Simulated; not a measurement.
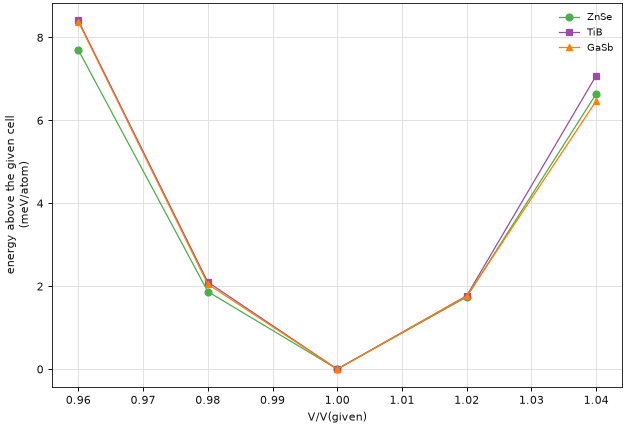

The picture above shows the energy above the given cell against V/V(given), with one curve for each compound, for GaSb, TiB and ZnSe (all in space group F-43m (No. 216)).

How it was computed, with an electronic-structure code: plane-wave density functional theory, PAW datasets, Gaussian smearing 0.05 eV: equation of state, the given zero-pressure cell scaled in volume with shape and atoms relaxed (as far as symmetry leaves them free). Level: revPBE with D4, no spin polarisation.

```json
{"setting": "exact exchange fraction", "value": "0"}
{"setting": "fraction rule", "value": "fixed"}
{"setting": "exchange screening", "value": "0 1/Å"}
{"setting": "wave cutoff", "value": "420 eV"}
```

Settings that differ: ZnSe: k mesh 8×8×8; TiB: k mesh 10×10×10; GaSb: k mesh 6×6×6; V(given) differs: ZnSe 22.47 Å³/atom, TiB 14.80 Å³/atom, GaSb 28.25 Å³/atom.

Question: For ZnSe: at which V/V(given) is the energy above the given cell least?

Answer: The lowest computed point is at V/V(given) 1.00 (0.00 meV/atom).

Question: For TiB: where does the curve of the energy above the given cell have its lowest point?

Answer: The lowest computed point is at V/V(given) 1.00 (0.00 meV/atom), and no other minimum shows among the points.

Keep in mind: a gap on the mesh alone may be smaller or close between its points (GaSb); no spin-orbit coupling, which matters for these elements (GaSb).

The computed values:

ZnSe:
```json
{"V/V(given)": "0.96", "energy above the given cell (meV/atom)": "7.70"}
{"V/V(given)": "0.98", "energy above the given cell (meV/atom)": "1.87"}
{"V/V(given)": "1.00", "energy above the given cell (meV/atom)": "0.00"}
{"V/V(given)": "1.02", "energy above the given cell (meV/atom)": "1.74"}
{"V/V(given)": "1.04", "energy above the given cell (meV/atom)": "6.64"}
```

TiB:
```json
{"V/V(given)": "0.96", "energy above the given cell (meV/atom)": "8.41"}
{"V/V(given)": "0.98", "energy above the given cell (meV/atom)": "2.10"}
{"V/V(given)": "1.00", "energy above the given cell (meV/atom)": "0.00"}
{"V/V(given)": "1.02", "energy above the given cell (meV/atom)": "1.77"}
{"V/V(given)": "1.04", "energy above the given cell (meV/atom)": "7.08"}
```

GaSb:
```json
{"V/V(given)": "0.96", "energy above the given cell (meV/atom)": "8.38"}
{"V/V(given)": "0.98", "energy above the given cell (meV/atom)": "2.05"}
{"V/V(given)": "1.00", "energy above the given cell (meV/atom)": "0.00"}
{"V/V(given)": "1.02", "energy above the given cell (meV/atom)": "1.76"}
{"V/V(given)": "1.04", "energy above the given cell (meV/atom)": "6.47"}
```

Cost: 15 of the runs behind this (inputs of 2 atoms) needed 0.63 to 0.73 s of wall time each (median 0.7 s), on 4 threads of Arm Neoverse V1 or Arm Neoverse V2. Launch command: `dft run input.yaml --threads 4 --pin off --max-ram 8192MiB --backend cpu --events-out ev --progress --plain --runs-dir out`. The hosts were shared with other jobs. The program was a development build.
